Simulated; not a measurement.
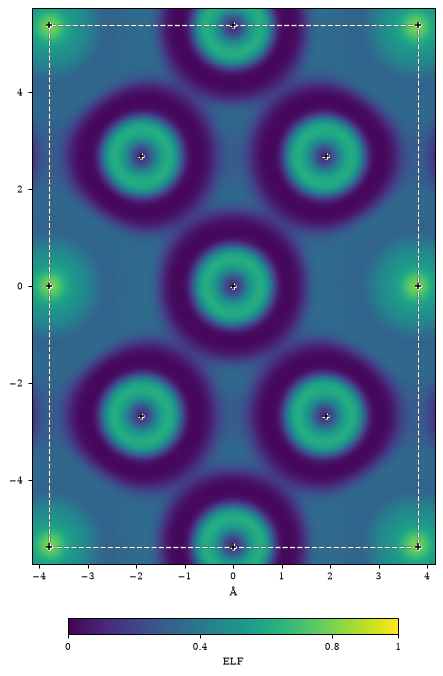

The electron localisation function on a plane through atoms (crosses mark nuclei in the plane).

Theory: DFT r2SCAN, scalar-relativistic, plane waves, PAW.

Candidates:
A. Na3Hg, a = 7.61 Å, b = 7.61 Å, c = 7.61 Å, α = 89.90°, β = 89.90°, γ = 89.90°. Space group R-3m; a structure from a database of computed crystals, not necessarily the ambient phase; started from the Na3Hg prototype, which need not be the ambient phase; computed without spin polarisation.
B. Rh, a = 3.80 Å, b = 3.80 Å, c = 3.80 Å, α = 90.00°, β = 90.00°, γ = 90.00°. Space group Fm-3m; started from the fcc prototype; computed without spin polarisation.
C. Mg, a = 3.21 Å, b = 3.21 Å, c = 5.21 Å, α = 90.00°, β = 90.00°, γ = 120.00°. Space group P6₃/mmc; started from the hcp prototype.

### Which system is this?

Candidate A: Na3Hg on the (011) plane of the standardised cell, which holds Hg and Na. Na–Hg (3.29 Å): the ELF is about 0.30 at the midpoint. Na–Na (3.29 Å): the ELF is about 0.15 at the midpoint: no shared electron pair shows on this line.

Timing: 3 timed runs behind this (r2SCAN single point) took 4.5 to 21 s of wall time each, on 4 threads of Arm Neoverse V1 or Intel Xeon at 2.7 GHz. Launch command: `dft run input.yaml --threads 4 --pin off --max-ram 9216MiB --backend cpu --events-out ev --progress --plain --runs-dir out`. The hosts were shared, and the program was a development build.
